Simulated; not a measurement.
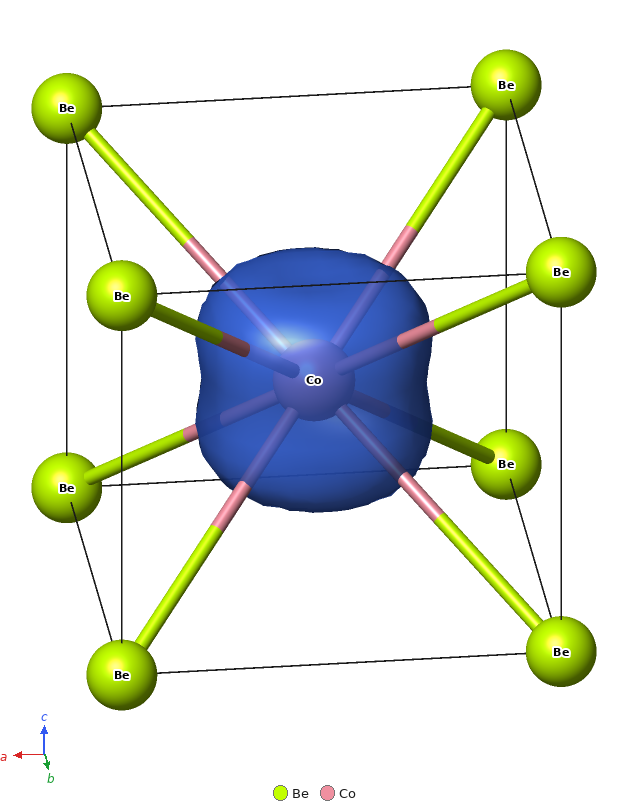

Figure 1: BeCo. Isosurface of the spin density (up minus down) at +0.04 e/Å³ (blue), seen at an oblique angle. Sticks mark near contacts.

Space group P4/mmm; changed on purpose from its base cell (biaxial strain in the a-b plane, c and atoms relaxed: +3.0 %); computed pressure about −6 GPa in this cell; spin-polarised.

All numbers below come from an electronic-structure code, DFT PBEsol, scalar-relativistic, plane waves, PAW.

In a PAW calculation such maps are meaningful between the atoms, not at the nuclei.

Which atoms carry the moments, and with what signs?

Answer. The spin density sits on Co: +0.4 μB in one cell of 2 atoms: parallel moments, as they must be, since the calculation's own cell holds one magnetic site. The cell of the calculation (2 atoms) carries 0.4 μB of net spin moment.

Run time: the PBEsol cell relaxation behind this (2 atoms in its input) took 4.7 min of wall time on one thread of Arm Neoverse V1, with a peak memory of 0.61 GiB. The host was shared with other jobs. The program was a development build.
